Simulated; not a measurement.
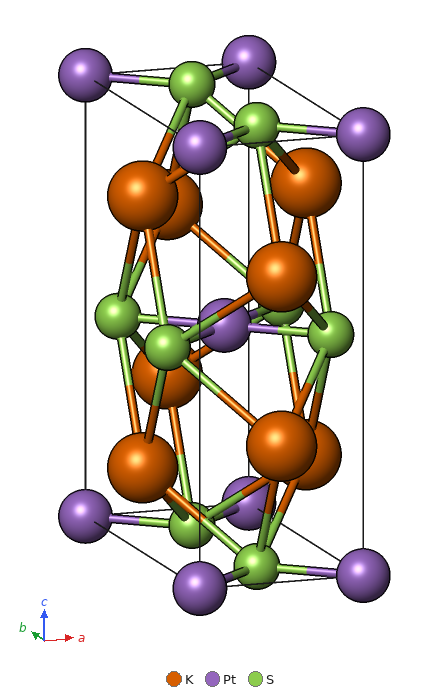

View slightly off an axis, drawn as a ball-and-stick model. Lines trace the edges of the conventional unit cell.

Unit-cell dimensions: a = 3.625 Å, b = 7.149 Å, c = 9.461 Å, α = 90.00°, β = 90.00°, γ = 90.00°.

What composition does the cell have?

K2PtS2. The cell holds 4 K, 2 Pt, 4 S, counting shared atoms by their share.

Which of the Bravais lattices applies?

Body-centred orthorhombic.

Which space group does it belong to?

Immm (No. 71), with K on 4j, Pt on 2a and S on 4h.

Is the bonded network molecular, chain-like, layered or three-dimensional?

With all bonds counted the structure is a three-dimensional framework. Leaving out the bonds to K, what remains is PtS2 chains along [100].

The geometry is that of a structure as deposited in the Crystallography Open Database, scaled to 102.9 % of the listed volume, without relaxation. An electronic-structure calculation with the program was run on it.

Cost: the run behind this (5 atoms in its input) took 34 s of wall time on one thread (processor not recorded). The program was a development build.
